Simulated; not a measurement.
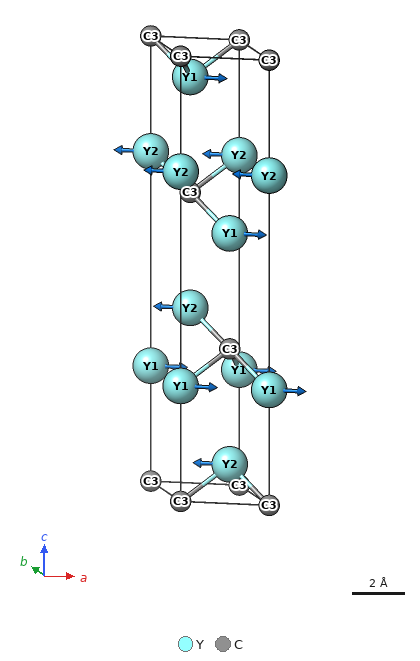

Normal modes of solid Y₂C at 0.98 times its rest volume, at the zone centre. The optical levels lie at 142 (×2), 233, 371 (×2), 418 cm⁻¹. One mode is drawn. The blue arrows are the displacements of the atoms (eigenvector over the root of the mass), of arbitrary overall length and sign. Style: ball-and-stick. Shown: the conventional cell (3 times the calculation's cell), slightly off an axis. Lengths and directions refer to the drawn axes.

Method: DFT LDA, scalar-relativistic, plane waves, PAW. Set-up: plane-wave cutoff 420 eV; k-point mesh 12 × 12 × 12; occupations fermi dirac; smearing width 0.15 eV; no spin polarisation.

The frequencies depend somewhat on the k-mesh and the smearing.

> To which level does it belong?

The level at 142 cm⁻¹. This is the E_g mode (doubly degenerate; one member of the set is drawn), the lowest optical level, Raman-active by symmetry. The C atoms stay at rest; atoms of one kind move against one another, with no net shift of their sublattice.

Time and hardware: the LDA phonon run behind this took 7.2 min of wall time on one thread of Arm Neoverse V1, with a peak memory of 1.7 GiB. The command was `dft run input.yaml --threads 1 --pin off --max-ram 3072MiB --backend cpu --events-out ev --progress --plain --runs-dir out`. The host was shared, and the program was a development build.
